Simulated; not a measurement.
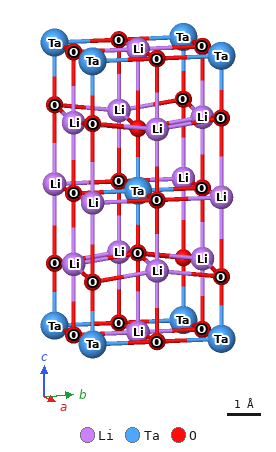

Starting structure of solid Li$_{3}$TaO$_{4}$ (set up in I4/mmm). Style: ball-and-stick. Shown: the conventional cell (2 times the calculation's cell), slightly off an axis. Lengths and directions refer to the drawn axes.

Case: volume × 1.06, shape and atoms relaxed.

Computed with DFT r2SCAN, scalar-relativistic, plane waves, PAW.

Input
```yaml
crystal:
  lattice:
    - [-2.0692190151, 2.0692190151, 4.4074306732]
    - [2.0692190151, -2.0692190151, 4.4074306732]
    - [2.0692190151, 2.0692190151, -4.4074306732]
  atoms:
    - { symbol: Li, position: [0.5, 0.5, 0.0] }
    - { symbol: Li, position: [0.25, 0.75, 0.5] }
    - { symbol: Li, position: [0.75, 0.25, 0.5] }
    - { symbol: Ta, position: [0.0, 0.0, 0.0] }
    - { symbol: O, position: [0.0, 0.5, 0.5] }
    - { symbol: O, position: [0.7801429359, 0.7801429359, 0.0] }
    - { symbol: O, position: [0.5, 0.0, 0.5] }
    - { symbol: O, position: [0.2198570641, 0.2198570641, 0.0] }
basis:
  ecutwfc: 500
kpoints:
  mp_grid: { grid: [10, 10, 10] }
hamiltonian:
  xc: r2scan
scf:
  occupations: { method: gaussian, width: 0.02 }
output:
  forces: true
  stress: true
  eigenvalues: true
relax:
  adjacent_minimum: "off"
  f_tol: 0.01
  max_steps: 30
  cell: { stress_tol: 0.1, fix: [volume] }
```

Launched with:
```bash
dft run input.yaml --threads 2 --pin off --max-ram 5120MiB --backend cpu --events-out ev --progress --plain --runs-dir out
```

Where does the relaxation end?

The largest moves relative to the cell, 0.050 Å, are those of O6 and O8. O6 goes along +c. Li and Ta stay in place. The drawn cell changes at constant volume: a = b 4.138 → 4.103 Å (−0.9 %), c 8.815 → 8.968 Å (+1.7 %). Some distances before and after: Li1–O6 2.469 → 2.562 Å, Li2–O5 2.204 → 2.242 Å, Li1–Ta4 2.926 → 2.901 Å, Ta4–O5 2.069 → 2.052 Å. Among the angles between lasting bonds that change: Li2–O6–Li2 165.4° → 162.3°, O6–Li3–O6 165.4° → 162.3°. The space group stays I4/mmm (No. 139). The energy falls by 2.9 meV per atom in 3 accepted moves (4 points after the start). The largest force component goes from 0.55 to 0.002 eV/Å. Pressure: −7.52 GPa at the start and −4.03 GPa at the end. At 1 point the geometry stayed and the basis and grid were re-selected for the new cell (energy shift of less than 0.05 meV per atom at most each time).

Step by step:

```csv
step,"E − E(0), meV/atom","largest force component, eV/Å","pressure, GPa",note
0,0.00,0.5530,-7.52,
1,-2.13,0.0476,-5.53,
2,-2.83,0.0582,-4.33,
3,-2.93,0.0019,-4.03,
4,-2.92,0.0020,-4.03,"same geometry, new basis"
```

The end point in the same view:

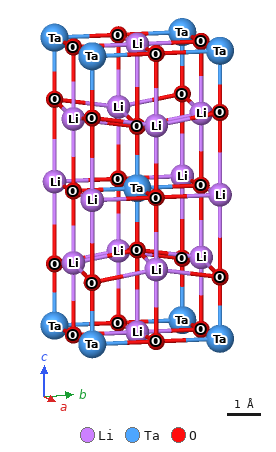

Run time: the r2SCAN fixed-volume relaxation behind this (8 atoms in its input) took 1.7 min (wall time) on 2 threads of AMD EPYC (Zen 3), with a peak memory of 0.86 GiB. The host was shared, so the time is rough. The program was a development build.
